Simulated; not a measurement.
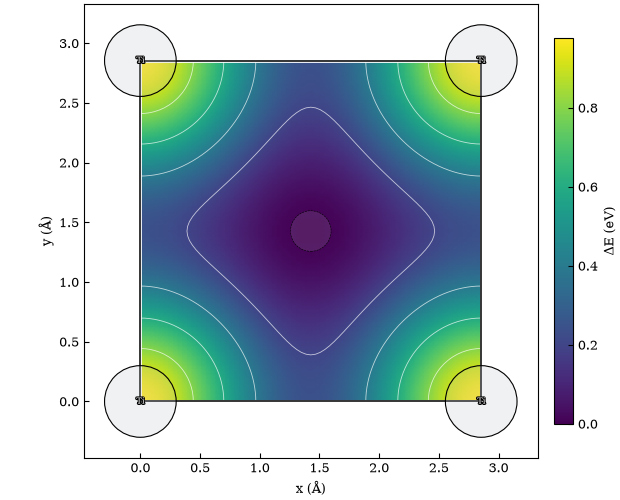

Br on a Ti(100) slab cut from the Fm-3m phase, its upper half relaxed before the scan (12 atoms of substrate and one adsorbate in a 2 × 2 cell). Br is moved over the surface cell at a fixed height above a rigid substrate; the origin of the map has the adsorbate above Ti9; the height is held at 2.20 Å. Places are given modulo a cell vector. The map is drawn in real space over the plane of the surface. Grid: 6 × 6 points; 10 points were computed and 26 follow by symmetry. Places are given in fractions of the 1 × 1 surface cell. All energies are given in eV relative to the lowest grid point. The runs have no spin polarisation, so an open-shell adsorbate far from the surface lies too high. At a fixed height the lowest place need not be the adsorption site. Theory: DFT PBE+D3(BJ), scalar-relativistic, plane waves, PAW. Settings: cutoff 420 eV, k-mesh 5×5×1, gaussian smearing 0.1 eV, no spin polarisation.

The picture shows a smooth colour map with a few white contour lines, labelled circles for the atoms of the top layer and small ones for the second layer, the outline of one cell of the plane. Between grid points the surface is interpolated.

The lowest grid point is at a fourfold hollow over a second-layer Ti atom, (3/6, 3/6) of the cell vectors. No other kind of well shows on this grid. The highest grid point, the top site over a surface Ti atom, (0/6, 0/6) of the cell vectors, lies 0.98 eV above the lowest. On the interpolated surface the easiest way out of the lowest well to its copy in the next cell or period passes a barrier of about 0.24 eV. At the lowest point the adsorbate has 4 Ti at 2.99 Å as nearest neighbours, at the highest 1 Ti at 2.20 Å.

The scan is repeated with another setting: the height is held at 3.00 Å; all else is set up alike.

Question: What does this change do to the map?

Answer: The minimum (interpolated where it lies between grid points) moves from a fourfold hollow over a second-layer Ti atom, (3/6, 3/6) of the cell vectors to the top site over a surface Ti atom, (0/6, 0/6) of the cell vectors. The highest place moves from the top site over a surface Ti atom, (0/6, 0/6) of the cell vectors to a fourfold hollow over a second-layer Ti atom, (3/6, 3/6) of the cell vectors. The span from the lowest to the highest grid point shrinks from 0.98 to 0.05 eV. The easiest pass out of the lowest well goes from about 0.24 to about 0.031 eV on the interpolated surfaces. In the new map: at the lowest point the adsorbate has 1 Ti at 3.00 Å as nearest neighbours, at the highest 4 Ti at 3.62 Å.

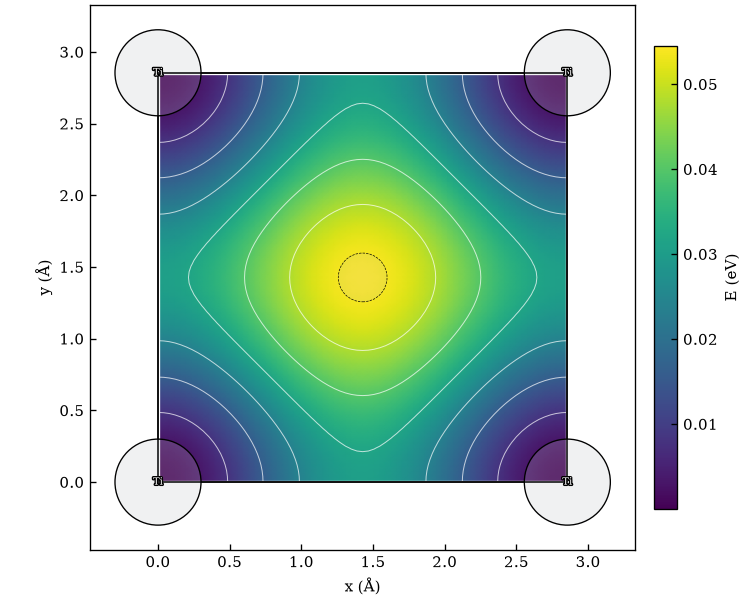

The map after the change, on a colour scale of its own. The picture shows a smooth colour map with a few white contour lines, labelled circles for the atoms of the top layer and small ones for the second layer, the outline of one cell of the plane. Between grid points the surface is interpolated.

PAW datasets: the set soft_1.

Time and hardware: of two timed runs behind this (inputs of 13 atoms), the shorter took 15 min of wall time and the longer 19 min, on 2 threads of Intel Xeon at 2.5 GHz (Skylake/Cascade Lake). Launch command: `dft run input.yaml --threads 2 --pin off --max-ram 6144MiB --backend cpu --events-out ev --progress --plain --runs-dir out`. The hosts were shared with other jobs. The program was a development build.
